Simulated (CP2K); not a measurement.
# Energy of Pt along an even scaling of the cell

System: Pt (Im-3m, 1 atom in the cell).
Method: Kohn-Sham DFT of a periodic cell, r2SCAN, GTH-SCAN with UZH-TZVP basis, no spin polarisation (CP2K 2026.2).

The 6 runs differ only in the geometry, by an even scaling of the cell at fixed fractional positions. The structure derives from a Materials Project entry.

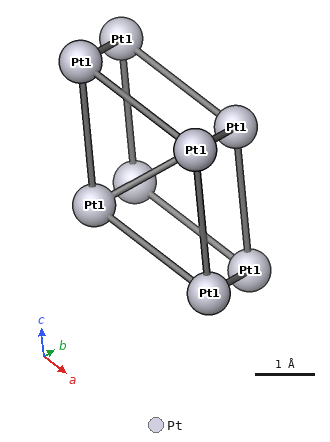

Figure 1. The structure of run 4 (ball-and-stick view of the cell of the calculation, seen slightly off an axis; atoms are numbered from 1 in the order of the input).

**Input of run 4**
```
&GLOBAL
  PROJECT pt_eos
  RUN_TYPE ENERGY_FORCE
  PRINT_LEVEL LOW
&END GLOBAL
&FORCE_EVAL
  METHOD QS
  STRESS_TENSOR ANALYTICAL
  &DFT
    BASIS_SET_FILE_NAME BASIS_MOLOPT_UZH
    POTENTIAL_FILE_NAME POTENTIAL_UZH
    WFN_RESTART_FILE_NAME previous-RESTART.kp
    &MGRID
      CUTOFF 675
      REL_CUTOFF 60
      NGRIDS 5
    &END MGRID
    &QS
      METHOD GPW
      EPS_DEFAULT 1.0E-9
    &END QS
    &KPOINTS
      SCHEME MONKHORST-PACK 12 12 12
      GAMMA_CENTERED T
      SYMMETRY T
      SYMMETRY_BACKEND SPGLIB
    &END KPOINTS
    &SCF
      SCF_GUESS RESTART
      EPS_SCF 1.0E-6
      MAX_SCF 100
      ADDED_MOS 11
      CHOLESKY OFF
      EPS_EIGVAL 1.0E-7
      &DIAGONALIZATION ON
        ALGORITHM STANDARD
      &END DIAGONALIZATION
      &MIXING ON
        METHOD BROYDEN_MIXING
        ALPHA 0.4
        BETA 1.5
        NBUFFER 8
      &END MIXING
      &SMEAR ON
        METHOD FERMI_DIRAC
        ELECTRONIC_TEMPERATURE [K] 116.045
      &END SMEAR
    &END SCF
    &XC
      &XC_FUNCTIONAL
        &MGGA_X_R2SCAN
        &END MGGA_X_R2SCAN
        &MGGA_C_R2SCAN
        &END MGGA_C_R2SCAN
      &END XC_FUNCTIONAL
    &END XC
    &PRINT
      &KPOINTS ON
      &END KPOINTS
      &MULLIKEN ON
      &END MULLIKEN
      &MO ON
        ENERGIES T
        OCCUPATION_NUMBERS T
        &EACH
          QS_SCF 0
        &END EACH
        ADD_LAST NUMERIC
      &END MO
    &END PRINT
  &END DFT
  &SUBSYS
    &CELL
      A 2.7621219112 0.0000000000 0.0000000000
      B -0.9207073038 2.6041535118 0.0000000000
      C -0.9207073038 -1.3020767559 2.2552630966
      PERIODIC XYZ
    &END CELL
    &COORD
      Pt  0.0000000000 0.0000000000 0.0000000000
    &END COORD
    &KIND Pt
      BASIS_SET TZVP-MOLOPT-SCAN-GTH-q18
      POTENTIAL GTH-SCAN-q18
    &END KIND
    &PRINT
      &ATOMIC_COORDINATES ON
      &END ATOMIC_COORDINATES
      &CELL ON
      &END CELL
      &SYMMETRY ON
      &END SYMMETRY
    &END PRINT
  &END SUBSYS
  &PRINT
    &FORCES ON
    &END FORCES
    &STRESS_TENSOR ON
    &END STRESS_TENSOR
  &END PRINT
&END FORCE_EVAL
```

Command:
```bash
OMP_NUM_THREADS=1 cp2k.psmp -i pt_eos.inp -o pt_eos.out
```

Run 3 differs from it as follows:
```diff
-      A 2.7621219112 0.0000000000 0.0000000000
-      B -0.9207073038 2.6041535118 0.0000000000
-      C -0.9207073038 -1.3020767559 2.2552630966
+      A 2.7255332068 0.0000000000 0.0000000000
+      B -0.9085110690 2.5696573505 0.0000000000
+      C -0.9085110690 -1.2848286752 2.2253885446
```

**Results, with one run withheld**

| run | volume per atom (Å³) | free energy per atom, from the lowest run given (meV) | pressure (GPa) |
| --- | --- | --- | --- |
| 1 | 14.950 | 19.73 | 13.26 |
| 2 | 15.268 | 0.00 | 6.75 |
| 3 | 15.586 | ? | ? |
| 4 | 16.222 | 7.93 | −8.44 |
| 5 | 16.540 | 28.63 | −12.33 |
| 6 | 16.858 | 56.55 | −15.73 |

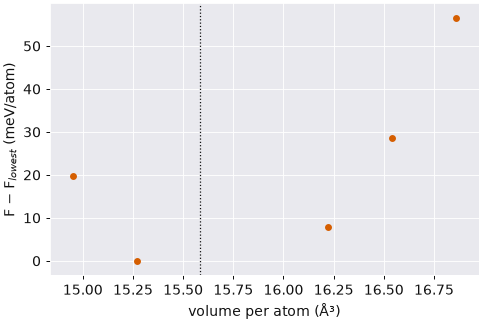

Figure 2. Free energy per atom of the runs given; the dotted line marks run 3.

Estimate the energy of run 3 from the others.

A cubic polynomial in V^(−2/3) (the Birch–Murnaghan form), fitted to the 5 runs given, misses them by under 0.01 meV per atom. With x = V^(−2/3) − 0.15789 Å⁻², it reads F = −3.58 − 4284.4 x + 1.0807e+06 x² + 4.6553e+06 x³ (meV per atom). At run 3 it gives −7.60 meV per atom, and the run itself gives −7.60. The slope of the fit gives a pressure −dF/dV of 1.02 GPa there, and the run prints 1.03 GPa. The fit has its minimum at 15.647 Å³ per atom, where V d²F/dV² gives 258 GPa: the bulk modulus at this level, since symmetry fixes the shape and the positions.

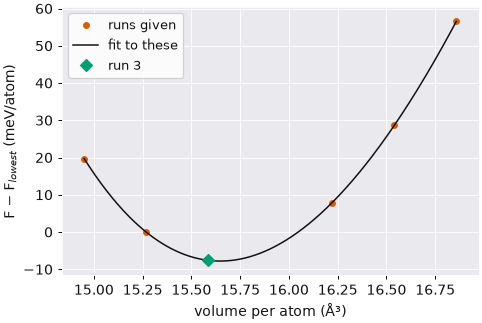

Figure 3. The fit and the withheld run.

**Some lines of the output (run 3)**
```
[...]
 CELL| Volume [angstrom^3]:                                            15.585924
 CELL_REF| Volume [angstrom^3]:                                        15.585924
                        Smear method:                                FERMI_DIRAC
  Step     Update method      Time    Convergence         Total energy    Change
  Fermi energy:                                                 0.54386567241968
  Total energy:                                              -119.64576594955278
  Total energy (extrapolated to T->0):                       -119.64576333653459
 MO| E(Fermi):            0.543866 a.u.         14.799338 eV
 MO| Band gap:            0.167081 a.u.          4.546515 eV
 MO| Band gap:            0.225301 a.u.          6.130739 eV
 MO| Band gap:            0.207123 a.u.          5.636098 eV
 MO| Band gap:            0.197820 a.u.          5.382953 eV
 MO| Band gap:            0.199501 a.u.          5.428702 eV
 MO| Band gap:            0.196800 a.u.          5.355194 eV
```

Notes: Spin–orbit coupling is left out, which matters for Pt.

Time and hardware: 6 timed runs behind this (r2SCAN single point) took 2.6 to 3.2 min of wall time each (median 3 min), on one thread of AMD EPYC 7R43 (Zen 3). The hosts were shared, so the times are rough.
